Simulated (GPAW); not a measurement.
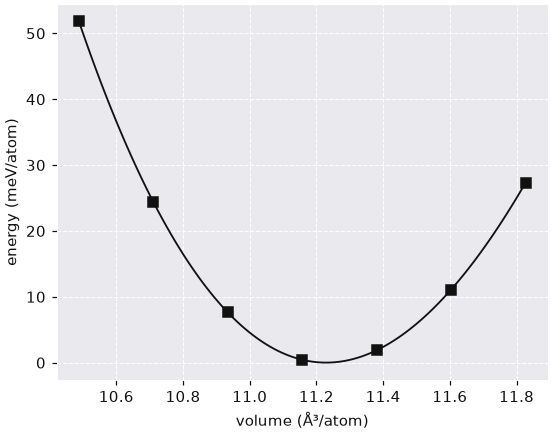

The plot gives the computed energy against volume for NbC, space group Fm-3m (No. 225).

Structure:
```cif
data_structure
_symmetry_space_group_name_H-M 'P 1'
_symmetry_Int_Tables_number 1
_cell_length_a 3.1601
_cell_length_b 3.1601
_cell_length_c 3.1601
_cell_angle_alpha 60.000
_cell_angle_beta 60.000
_cell_angle_gamma 60.000
_cell_volume 22.32
loop_
_atom_site_label
_atom_site_type_symbol
_atom_site_fract_x
_atom_site_fract_y
_atom_site_fract_z
_atom_site_occupancy
Nb1 Nb 0.00000 0.00000 0.00000 1
C1 C 0.50000 0.50000 0.50000 1
```

How it was computed, with GPAW 26.7.0: PAW DFT in plane waves, on a grid or in atomic orbitals, no spin polarisation; energies at scaled volumes of the given cell, shape and fractions fixed, counted from the fit's minimum, third-order Birch-Murnaghan fit. Level: PBE.

| setting | value |
| --- | --- |
| k mesh | 8×8×8 |
| occupations | Fermi–Dirac |
| smearing width | 0.05 eV |
| potentials | PAW data sets made by gpaw setup for the functional |
| wave cutoff | 800 eV |
| program settings | basis pw |

From this curve and the settings, what does the calculation give for the pressure at the same points?

The pressure falls from 23.53 GPa at volume 10.49 Å³/atom to −14.21 GPa at 11.83 Å³/atom, and changes sign near 11.22 Å³/atom.

```json
{"volume (Å³/atom)": "10.49", "pressure (GPa)": "23.53"}
{"volume (Å³/atom)": "10.71", "pressure (GPa)": "15.50"}
{"volume (Å³/atom)": "10.93", "pressure (GPa)": "8.26"}
{"volume (Å³/atom)": "11.16", "pressure (GPa)": "1.74"}
{"volume (Å³/atom)": "11.38", "pressure (GPa)": "-4.14"}
{"volume (Å³/atom)": "11.60", "pressure (GPa)": "-9.44"}
{"volume (Å³/atom)": "11.83", "pressure (GPa)": "-14.21"}
```

Run time: the PBE equation of state behind this (2 atoms in its input) took 1.9 min (wall time) on one thread of Arm Neoverse V1. The host was shared with other jobs.
